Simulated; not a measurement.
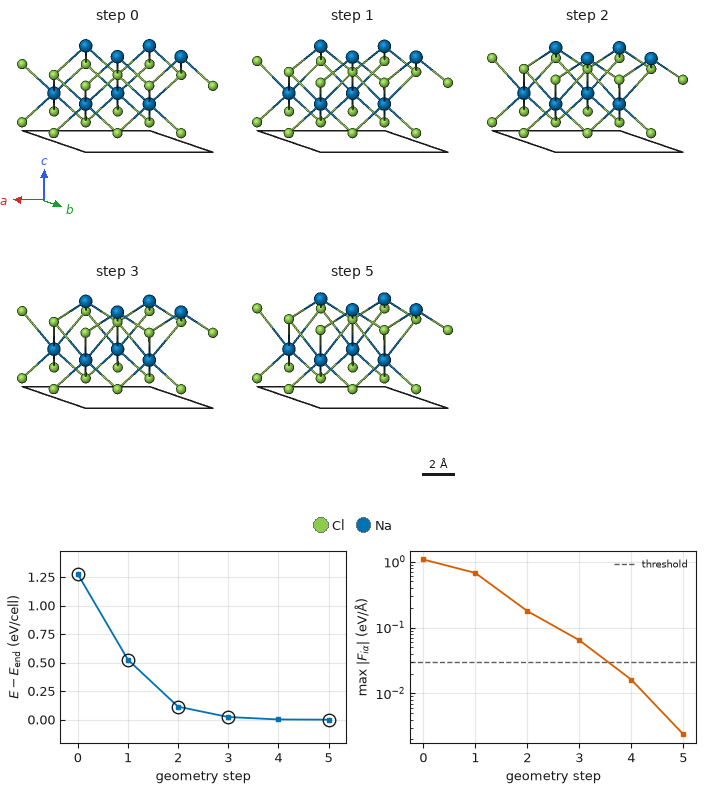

Frames of a constrained relaxation of a slab of composition NaCl (cut from the Fm-3m phase), marked on the history of the run. Style: ball-and-stick. Shown: the cell of the calculation, outlined in the plane, without the vacuum (origin shifted), from a free direction.

Case: clean slab, lower planes held. The slab is the (1 1 1) face of NaCl. 8 atoms are held fixed.

Method: DFT PBE, scalar-relativistic, plane waves, PAW. Settings: plane-wave cutoff 420 eV; k-point mesh 2 × 2 × 1; occupations gaussian; smearing width 0.05 eV; no spin polarisation; dipole correction; atoms relaxed in a fixed cell; force threshold 0.03 eV/Å; at most 70 steps.

Question: Describe the path.

Answer: The energy falls by 1.276 eV per cell of the calculation in 5 geometry steps. The largest force component left free by the constraints goes from 1.1 to 0.0024 eV/Å. The largest moves, 0.76 Å, are those of Cl atoms. Largest moves by element: Cl 0.76 Å, Na 0.18 Å. The lattice vectors keep their values. Some distances before and after: Cl–Na 2.848 → 3.342 Å, Cl–Na 2.848 → 2.560 Å. Bond angles that change, for instance: Na–Cl–Na 90.0° → 103.7°, Cl–Na–Cl 90.0° → 103.7°. From step 0 to 1: Cl atoms move most (0.19 Å), energy −0.751 eV per cell of the calculation. From step 1 to 2: Cl atoms move most (0.19 Å), energy −0.412 eV per cell of the calculation. From step 2 to 3: Cl atoms move most (0.19 Å), energy −90.5 meV per cell of the calculation. From step 3 to 5: Cl atoms move most (0.18 Å), energy −23.4 meV per cell of the calculation.

```tsv
step	E − E(0), meV/atom	largest force component, eV/Å
0	0.00	1.0792
1	-46.91	0.6747
2	-72.65	0.1780
3	-78.30	0.0642
4	-79.65	0.0162
5	-79.77	0.0024
```

Limits of the set-up: the k-point mesh may be coarse for a cell with partly filled bands.

Time and hardware: a run of the PBE relaxation behind this (16 atoms in its input) took 22 s of wall time on 4 threads of Arm Neoverse V1, with a peak memory of 1.3 GiB. The command was `dft run input.yaml --threads 4 --pin off --max-ram 10240MiB --backend cpu --events-out ev --progress --plain --runs-dir out`. The host was shared, so the time is rough. The program was a development build.
